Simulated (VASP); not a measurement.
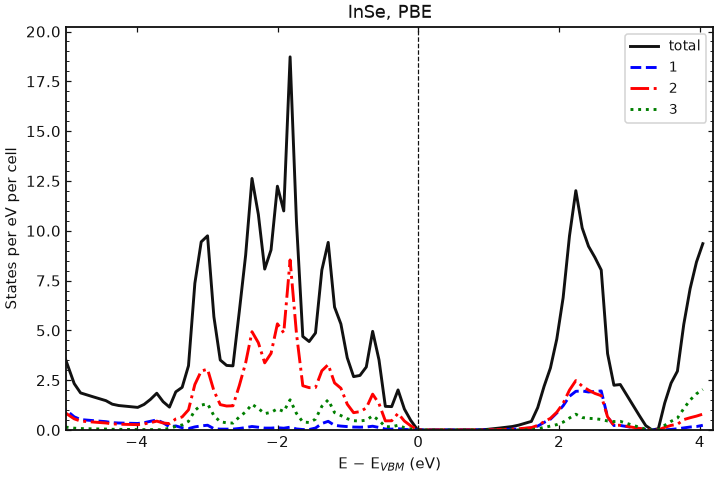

Density of states. Energies are counted from the top of the valence band. The partial curves are projected inside the PAW spheres; the rest of the total lies in parts that aren't drawn and between the spheres.

System: InSe, space group P-6m2 (No. 187), 8 atoms in the cell; a = 4.047 Å, c = 18.052 Å (hexagonal axes).

VASP 6.6.1; PBE, VASP PAW PBE potentials, release 64 (In_d, Se), no spin polarisation, no spin-orbit coupling, 6×6×2 k mesh in the self-consistent step, 520 eV cutoff.

**Assign each number in the legend. The candidates: In p, In s, Se p.**

1 is In s; 2 is Se p; 3 is In p.

**Metal or insulator, going by the density of states?**

There is a gap; over the k points computed it is 0.72 eV.

The density of states was taken on a 9×9×3 mesh with the tetrahedron method. Spin-orbit coupling is left out, which matters for In and Se. LDA, GGA and most meta-GGA functionals understate gaps. Most measured crystals of this composition in the Crystallography Open Database have another space group (No. 160).

The VASP run behind this (8 atoms in its input) took 5.2 min of wall time on one MPI rank of Intel Xeon 6975P-C (Granite Rapids). The command was `mpirun -np 1 vasp_std > vasp.out`. The host was shared with other jobs.
